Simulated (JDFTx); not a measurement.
# C: 7 runs along one coordinate

System: C (P6₃/mmc, 4 atoms in the cell).
Method: Kohn-Sham DFT of a periodic cell, PBE, PseudoDojo-SR-PBE-0.5-standard, no spin polarisation (JDFTx 1.7.0 (patched build)).

The 7 runs differ only in the geometry, by an even scaling of the cell at fixed fractional positions. The structure derives from an entry of the Crystallography Open Database.

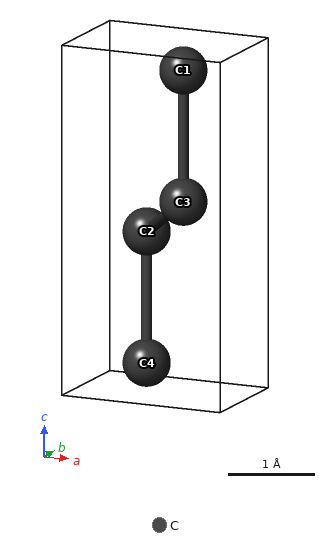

Figure 1. The structure of run 4 (ball-and-stick view of the cell of the calculation, seen slightly off an axis; atoms are numbered from 1 in the order of the input).

### Input of run 4
```
lattice \
    4.7660782589    -2.3830391295     0.0000000000 \
    0.0000000000     4.1275448487     0.0000000000 \
    0.0000000000     0.0000000000     7.7830260169
coords-type Lattice
ion C      0.6666666667     0.3333333333     0.9375000000 1
ion C      0.3333333333     0.6666666667     0.4375000000 1
ion C      0.6666666667     0.3333333333     0.5625000000 1
ion C      0.3333333333     0.6666666667     0.0625000000 1

ion-species pseudo/C.upf
elec-cutoff 41
elec-ex-corr gga-PBE
kpoint-folding 12 12 7
elec-smearing Fermi 0.0018374661
elec-n-bands 14
electronic-SCF nIterations 100 energyDiffThreshold 1e-08
electronic-minimize nIterations 30 energyDiffThreshold 1e-7
forces-output-coords Cartesian

dump-name run.$VAR
dump End Ecomponents EigStats BandEigs Kpoints Forces Stress
```

Command:
```bash
jdftx -c 1 -i C.in -o C.out
```

Run 2 differs from it as follows:
```diff
-    4.7660782589    -2.3830391295     0.0000000000 \
-    0.0000000000     4.1275448487     0.0000000000 \
-    0.0000000000     0.0000000000     7.7830260169
+    4.7016638998    -2.3508319498     0.0000000000 \
+    0.0000000000     4.0717603773     0.0000000000 \
+    0.0000000000     0.0000000000     7.6778370950
```

### Results, with one run withheld

```tsv
run	volume per atom (Å³)	free energy per atom, from the lowest run given (meV)	pressure (GPa)	gap on the mesh (eV)
1	5.332	38.59	34.13	3.23
2	5.445	?	?	?
3	5.559	5.70	12.59	3.37
4	5.672	0.00	3.24	3.43
5	5.786	0.62	−5.27	3.50
6	5.899	6.99	−13.02	3.55
7	6.012	18.61	−20.08	3.61
```

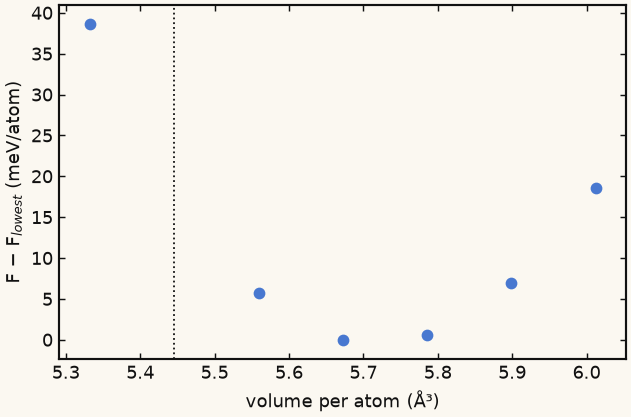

Figure 2. Free energy per atom of the runs given; the dotted line marks run 2.

What should run 2 give?

A cubic polynomial in V^(−2/3) (the Birch–Murnaghan form), fitted to the 6 runs given, misses them by under 0.01 meV per atom. With x = V^(−2/3) − 0.31329 Å⁻², it reads F = −0.43728 + 187.94 x + 1.7806e+05 x² − 1.2696e+05 x³ (meV per atom). At run 2 it gives 18.42 meV per atom, and the run itself gives 18.34. The slope of the fit gives a pressure −dF/dV of 23.10 GPa there, and the run prints 22.85 GPa. The two needn't agree exactly: the fit is approximate, and the printed stress is taken on a finite basis. The fit has its minimum at 5.717 Å³ per atom, where V d²F/dV² gives 434 GPa. Cell shape and fractional positions are held, so this is the stiffness under even scaling; the relaxed bulk modulus wasn't computed. The gap on the mesh goes, without turning, from 3.23 eV in run 1 to 3.61 eV in run 7; run 2 has 3.30 eV. These are gaps of this functional on this mesh, which can miss the band edges; they aren't the measured gap.

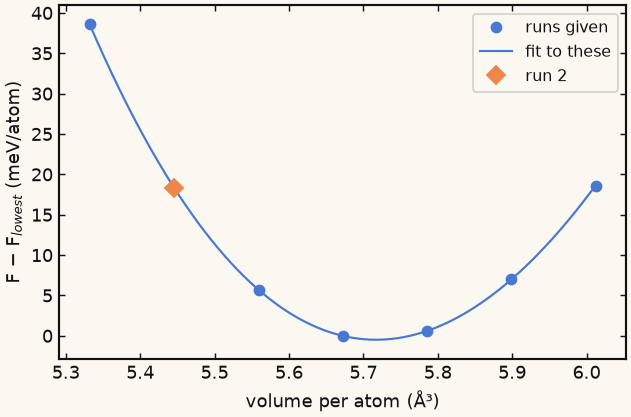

Figure 3. The fit and the withheld run.

### Some lines of the output (run 2)
```
[...]
unit cell volume = 146.985
     Etot =      -22.8849076986386031
        F =      -22.8849076986386031
	HOMO-LUMO gap: +0.121348
	Optical gap  : +0.178497 at state 0 ( [ +0.000000 +0.000000 +0.000000 ] spin 0 )
```

Notes: Points of doubt noted for this run: empty levels loose.

Time and hardware: 7 timed runs behind this (PBE equation of state; inputs of 4 atoms) needed 44 to 48 s of wall time each (median 48 s), on one thread of Arm Neoverse V2. The hosts were shared, so the times are rough.
